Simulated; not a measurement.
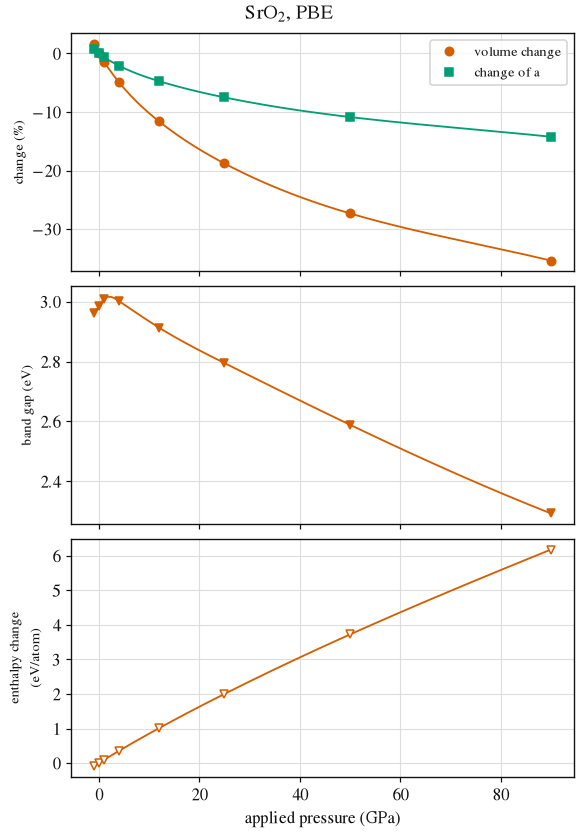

The figure shows the volume change, band gap, change of a and enthalpy change against applied pressure for SrO₂, space group I4/mmm (No. 139).

Cell as given: a = 4.239 Å, b = 4.239 Å, c = 4.239 Å, α = 130.30°, β = 130.30°, γ = 72.93°; 3 atoms.

Calculation: volume, enthalpy and cell of a crystal along a series of hydrostatic pressures at zero temperature, keeping its symmetry; changes are against the given cell; the k mesh follows the cell and the gap; plane waves with PAW datasets, Γ-centred k mesh; energies extrapolated to zero smearing. Level: PBE, no spin polarisation.

wave cutoff 420 eV; occupations Gaussian; k mesh at zero pressure 10×10×10; smearing width at zero pressure 0.02 eV.

The change of b equals the change of a; the change of c equals the change of a.

What does the volume change do across the range?

Answer. It falls from 1.62 % at applied pressure −1 GPa to −35.40 % at 90 GPa.

What happens to the gap?

Answer. It stays open and runs from 2.961 eV at applied pressure −1 GPa to 2.293 eV at 90 GPa, with its largest value, 3.008 eV, at 1 GPa.

Keep in mind: far from the equilibrium volume.

Time and hardware: 8 timed runs behind this (inputs of 3 atoms) took 13 to 31 s of wall time each (median 14 s), on one thread (processor not recorded). For example: PBE cell relaxation, 31 s. The program was a development build.
